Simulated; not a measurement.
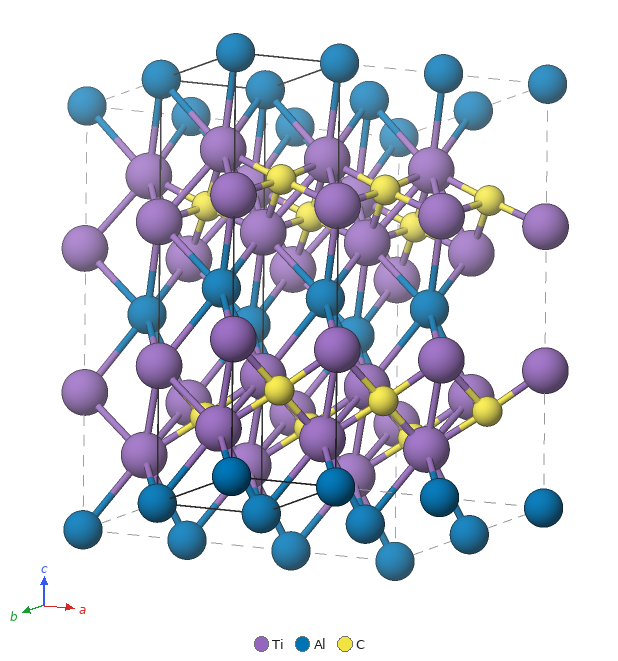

Structure drawing (ball-and-stick), viewed from a general direction. The drawing covers 3×2×1 cells, and the solid lines enclose one unit cell.

What can be read from this drawing?

The stoichiometry is Ti₂AlC. There is no symmetry operation other than the lattice translations (P1). Cell content 4 Ti, 2 Al, 2 C; Z = 2.

Its origin is a structure listed in the Materials Project. The cell was then strained or its atoms displaced on purpose. It went into a calculation with the program.

At this level of theory the run's own cell isn't at rest (compressed, at 26 GPa and force components up to 4.3 eV/Å), so its distances can differ from those at equilibrium, the more so the softer the solid.

The PBEsol single point behind this (8 atoms in its input) took 40 s (wall time) on 2 threads of AMD EPYC 9R45 (Zen 5), with a peak memory of 1.9 GiB. The host was shared, so the time is rough. The program was a development build.
